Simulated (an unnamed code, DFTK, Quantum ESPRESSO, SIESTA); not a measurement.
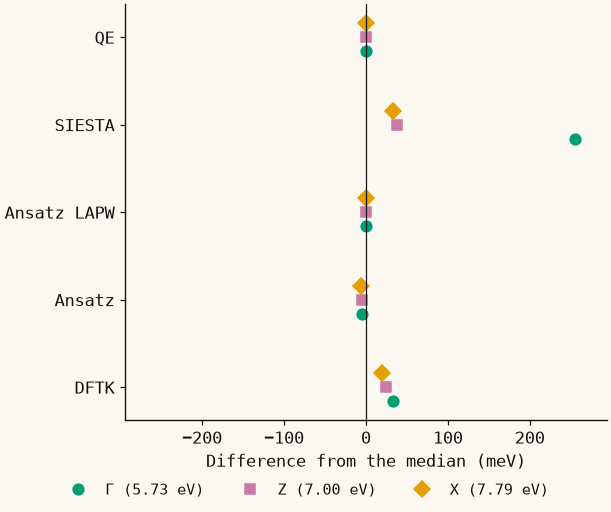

Lowest conduction level at each named k point, counted from the valence-band top at Γ, for SiO₂, space group P4_32_12, 12 atoms in the cell; a = 4.976 Å, c = 6.901 Å (tetragonal axes). Five runs by four programs used PBE (no spin polarisation, no spin-orbit coupling) on the same cell and 6×6×4 k mesh. The plot shows each result less the median of the plane-wave and all-electron runs, which the legend gives. The cell is at 5 GPa in the unnamed code.

How well do the programs agree?

Answer. The plane-wave and all-electron programs (unnamed code, DFTK, unnamed-code LAPW and Quantum ESPRESSO) agree within 38 meV at these points. SIESTA departs by up to +255 meV (at Γ).

| program | kind | valence electrons | Γ (eV) | Z (eV) | X (eV) |
| --- | --- | --- | --- | --- | --- |
| DFTK | plane waves | 64 | 5.768 | 7.023 | 7.807 |
| unnamed code | plane waves | 64 | 5.730 | 6.994 | 7.782 |
| unnamed-code LAPW | all-electron | – | 5.735 | 6.999 | 7.788 |
| SIESTA | local basis | 64 | 5.990 | 7.037 | 7.821 |
| Quantum ESPRESSO | plane waves | 64 | 5.734 | 6.999 | 7.787 |

Settings. dojo.nc.sr.pbe.v0_4_1.standard.upf (PBE), 1143 eV cutoff, Fermi-Dirac smearing of 0.05 eV (DFTK 0.8.2). Unnamed-code PAW, 420 eV cutoff, Fermi-Dirac smearing of 0.05 eV (unnamed code). all-electron LAPW, 6×6×4 k mesh in the self-consistent step, Fermi-Dirac smearing of 0.05 eV (unnamed code). PseudoDojo 0.4 standard (PBE files), DZP (energy shift 0.003 Ry) basis, Fermi-Dirac smearing of 0.05 eV (SIESTA 5.4.2). SSSP 1.3 efficiency PBE, 748 eV cutoff, Fermi-Dirac smearing of 0.05 eV (Quantum ESPRESSO 7.5).

LDA, GGA and most meta-GGA functionals understate gaps. The usual form of SiO2 is α-quartz. SIESTA: the basis of atomic orbitals isn't converged, which shifts gaps and empty levels.

Cost (inputs of 12 atoms): PBE single point in the unnamed code, 4 s on 4 threads. Time covers all that its run computed. The hosts were shared, so times are rough. The unnamed code was a development build.
